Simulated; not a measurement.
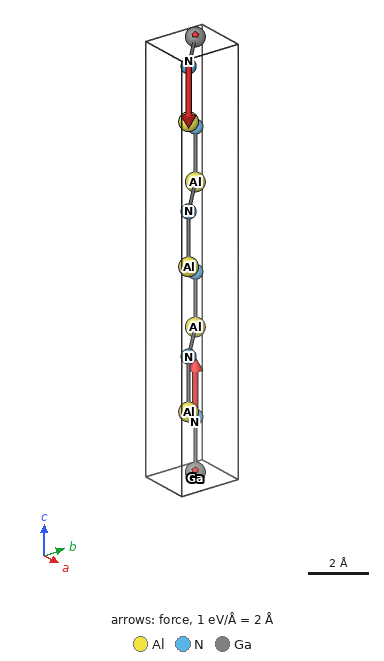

Starting geometry of a crystal of Al5GaN6 (set up in P3m1) with the computed forces as red arrows. The picture is a ball-and-stick view of the cell of the calculation, seen slightly off an axis.

Case: superlattice of 5 and 1 planes along [0 0 1].

Computed with DFT PBE, scalar-relativistic, plane waves, PAW. (plane-wave cutoff 420 eV; k-point mesh 12 × 12 × 2; occupations gaussian; smearing width 0.02 eV; no spin polarisation; cell and atoms relaxed; force threshold 0.01 eV/Å; at most 45 steps)

> What follows when this structure is relaxed?

It isn't relaxed: the largest force vector, on an N atom, is 1.09 eV/Å. The final displacements follow the starting forces only in part (cosine between the two patterns 0.74). The energy falls by 6.4 meV per atom in 3 accepted moves (4 points after the start). Largest force component: 1.1 eV/Å at the start, 0.0039 eV/Å at the end. The pressure goes from 0.26 to 0.00 GPa. The SCF was repeated once at an unchanged geometry on a basis and grid sized afresh for the cell, which shifted the energy by less than 0.05 meV per atom at most. The atom that moves furthest relative to the cell is an N atom (0.069 Å along −c). By element the largest moves are N 0.069 Å, Al 0.051 Å, Ga 0.010 Å. The drawn cell changes at constant volume: a = b 3.148 → 3.144 Å (−0.1 %), c 15.138 → 15.179 Å (+0.3 %). Among the contacts that change: Ga–N 1.925 → 1.988 Å, Ga–N 1.913 → 1.938 Å, Al–N 1.925 → 1.912 Å. Bond angles that change, for instance: Ga–N–Al 108.2° → 110.5°, N–Ga–N 108.2° → 110.5°, N–Ga–N 110.7° → 108.4°. The space group stays P3m1 (No. 156).

Run time: the PBE cell relaxation behind this (12 atoms in its input) took 54 s of wall time on 2 threads of Arm Neoverse V1, with a peak memory of 0.48 GiB. The command was `dft run input.yaml --threads 2 --pin off --max-ram 5120MiB --backend cpu --events-out ev --progress --plain --runs-dir out`. The host was shared, so the time is rough. The program was a development build.
